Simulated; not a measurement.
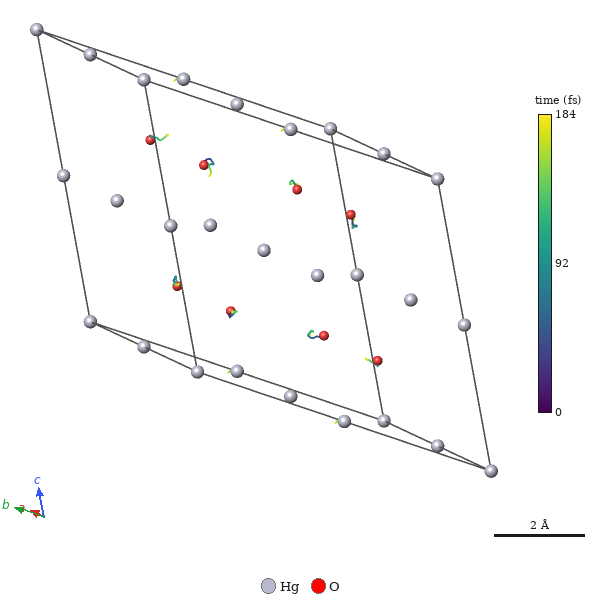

A Born-Oppenheimer molecular dynamics run of a 16-atom cell of HgO (set up in Fm-3m), 184 fs long. Lines trace each atom's path, coloured by time; spheres stand at the starting positions. Seen from a free direction in the reduced simulation cell.

Theory: DFT PBE+D3(BJ), scalar-relativistic, plane waves, PAW. Set-up: plane-wave cutoff 420 eV; k-point mesh 2 × 2 × 2; Fermi-Dirac smearing 0.05 eV; Langevin thermostat (NVT); set temperature 200 K; time step 4 fs; friction 0.05 per fs.

> How do the atoms move?

Root-mean-square distances from the starting positions over the second half, with the common drift of all atoms taken out: O 0.40 Å, Hg 0.10 Å. The potential energy sinks well below that of the force-free first frame, so the starting arrangement isn't stable at these settings: the atoms shift into a lower-energy one. Over the second half the temperature averages 216 K (spread ±33 K). The potential energy is still drifting at the end, so the run hasn't reached equilibrium. The potential energy in the second half lies on average 36.2 meV per atom below the first frame. The mean pressure there is 1.0 GPa. The time step of 4 fs is long for the fastest vibrations here (lightest element oxygen).

Timing: the PBE+D3(BJ) dynamics run behind this (16 atoms in its input) took 2 min of wall time on 4 threads of AMD EPYC 7R43 (Zen 3), with a peak memory of 0.94 GiB. Launch command: `dft run input.yaml --threads 4 --pin off --max-ram 5120MiB --backend cpu --events-out ev --progress --plain --runs-dir out`. The host was shared with other jobs. The program was a development build.
